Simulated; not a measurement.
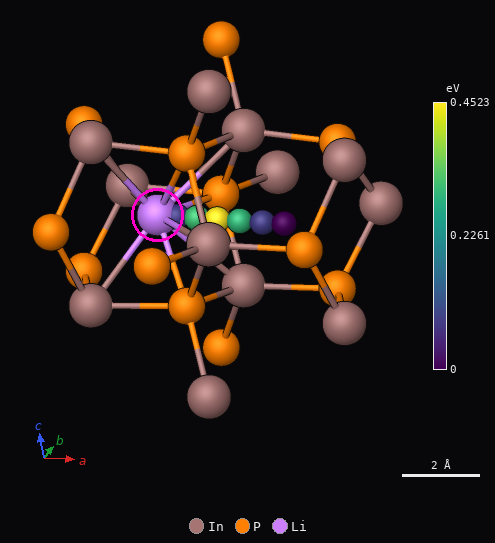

NEB run on a defect cell of composition LiIn6P6 (13 atoms in the cell). Images are numbered from 0 (start) to 6 (end). The start is drawn whole; smaller spheres mark the moving atoms (Li) in the later images, joined by lines and coloured by the energy of the image relative to the start. A ball-and-stick model of the atoms within 5.3 Å of the middle of the path, seen slightly off an axis. The moving atom is ringed, with any periodic copies. Bonds to atoms that aren't drawn are left out.

Computed with an electronic-structure code, DFT PBEsol, scalar-relativistic, plane waves, PAW. Settings: plane-wave cutoff 420 eV; k-point mesh 2 × 2 × 2; Gaussian smearing 0.02 eV; 5 movable images; climbing image.

> What moves, how far, and at what cost in energy?

The Li atom travels furthest, 3.41 Å from end to end, along +a, on a straight line. At the highest image its nearest neighbour (P) is 2.36 Å away, against 2.62 Å at the start, and the surrounding atoms stand up to 0.13 Å off the mean of their end positions. The two ends have the same energy, and the highest point, image 3, lies 0.45 eV above the start. The band converged in 5 iterations. The largest component of the band force went from 0.98 to 0.02 eV/Å. The climbing image converged on the top of the path. Its curvatures weren't checked.

Limits of the set-up: the k-point mesh may be coarse for a cell with partly filled bands; the periodic images lie only 6.8 Å apart, so the values are limited by the cell's size.

Cost: 76 s on 4 threads of Oxide Virtual Turin-like Processor (Zen 5), with other jobs on the host, peak memory 1.6 GiB.
